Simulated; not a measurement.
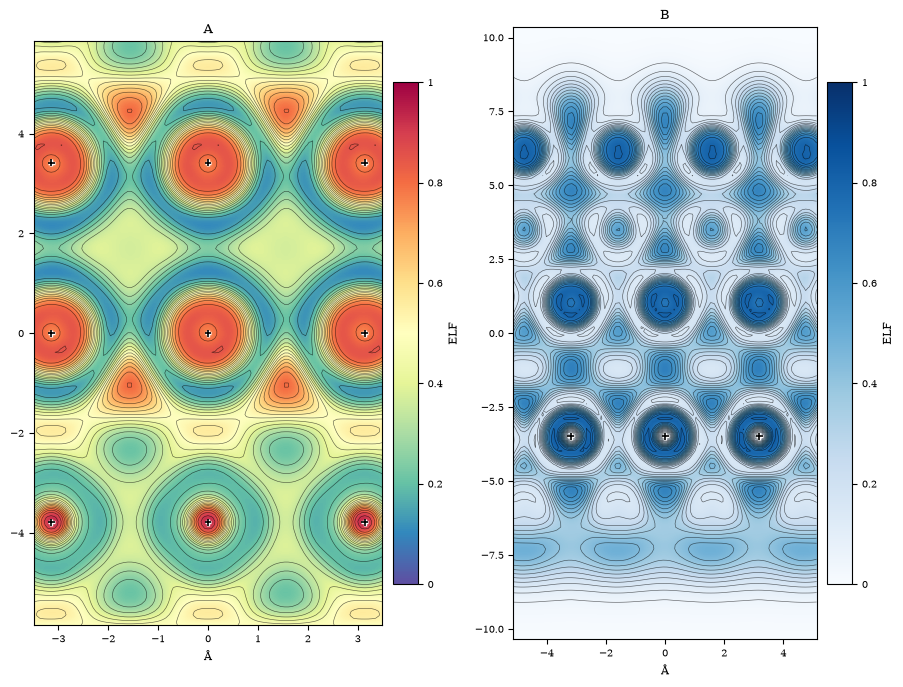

The electron localisation function of 2 systems, each on a plane through atoms (crosses mark nuclei in the plane).

Theory: DFT PBEsol, scalar-relativistic, plane waves, PAW.

System 1: Hf$_{2}$Cu, the (010) plane of the conventional cell. Space group I4/mmm; computed without spin polarisation.

```
Hf Cu
1.0
     3.14248    0.00000    0.00000
     0.00000    3.14248    0.00000
     0.00000    0.00000   10.99486
Hf Cu
4 2
Direct
  0.00000 0.00000 0.34443
  0.50000 0.50000 0.84443
  0.50000 0.50000 0.15557
  0.00000 0.00000 0.65557
  0.00000 0.00000 0.00000
  0.50000 0.50000 0.50000
```

System 2: Zr (slab), the (010) plane of the calculation cell, a cut from vacuum to vacuum. 

```yaml
crystal:
  lattice:
    - [3.18343, 0.00000, 0.00000]
    - [-1.59172, 5.81298, 0.00000]
    - [0.00000, 0.00000, 27.54025]
  atoms:
    - { symbol: Zr, position: [0.78857, 0.58047, 0.27673] }
    - { symbol: Zr, position: [0.06100, 0.12055, 0.28985] }
    - { symbol: Zr, position: [0.39290, 0.78841, 0.35940] }
    - { symbol: Zr, position: [0.66269, 0.32305, 0.37354] }
    - { symbol: Zr, position: [0.00942, 0.01842, 0.44954] }
    - { symbol: Zr, position: [0.27729, 0.55383, 0.46299] }
    - { symbol: Zr, position: [0.62244, 0.24564, 0.53701] }
    - { symbol: Zr, position: [0.89031, 0.78105, 0.55046] }
    - { symbol: Zr, position: [0.23705, 0.47642, 0.62646] }
    - { symbol: Zr, position: [0.50683, 0.01106, 0.64060] }
    - { symbol: Zr, position: [0.83873, 0.67892, 0.71015] }
    - { symbol: Zr, position: [0.11117, 0.21900, 0.72327] }
```

Question: Which map belongs to which system?

Answer: Panel A is system 1, Hf$_{2}$Cu: the plane holds Hf and Cu. Cu–Cu (3.14 Å): the ELF is about 0.35 at the midpoint. Panel B is system 2, Zr: the plane holds Zr.

Wall times: PBEsol cell relaxation (3 atoms), 8.1 min on one thread of Intel Xeon Platinum 8259CL (Skylake/Cascade Lake); PBEsol relaxation (12 atoms), 14 min on one thread of Intel Xeon Platinum 8488C (Sapphire Rapids). Launch command: `dft run input.yaml --threads 1 --pin off --max-ram 2560MiB --backend cpu --events-out ev --progress --plain --runs-dir out`. Each time covers all that its run computed. The hosts were shared with other jobs. The program was a development build.
